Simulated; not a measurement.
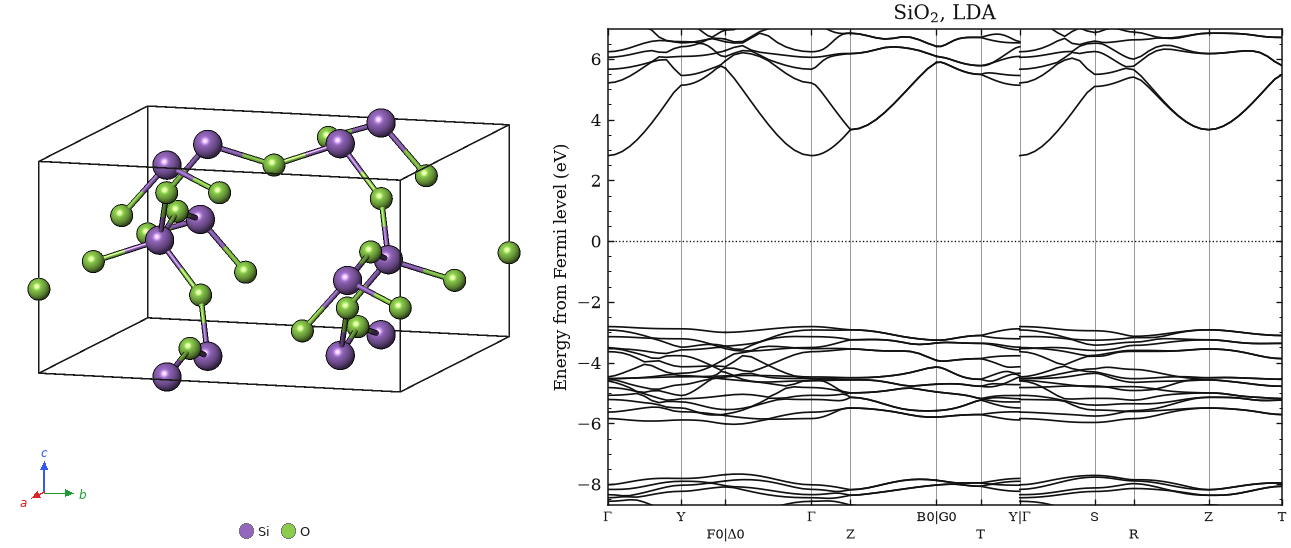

Band structure of SiO₂, space group Ama2 (No. 40), 12 atoms in the cell, beside the structure. Method: DFT LDA, scalar-relativistic, plane waves, PAW, no spin polarisation, 4×6×6 k mesh, 420 eV cutoff. Energies are counted from the Fermi level.

The material is gapped. The gap along this path is 5.63 eV and direct: both edges lie at Γ. The top valence level at Γ is a single band, not degenerate (spin aside). The next level lies only 0.11 eV lower. The top valence band spans 0.4 eV and the lowest conduction band 3.1 eV. The direct gaps are 8.04 eV at S, 8.53 eV at R and 6.59 eV at Z.

Run time: the LDA single point behind this (12 atoms in its input) took 1.9 min of wall time on 2 threads of Arm Neoverse V2, with a peak memory of 0.94 GiB. The host was shared, so the time is rough. The program was a development build.
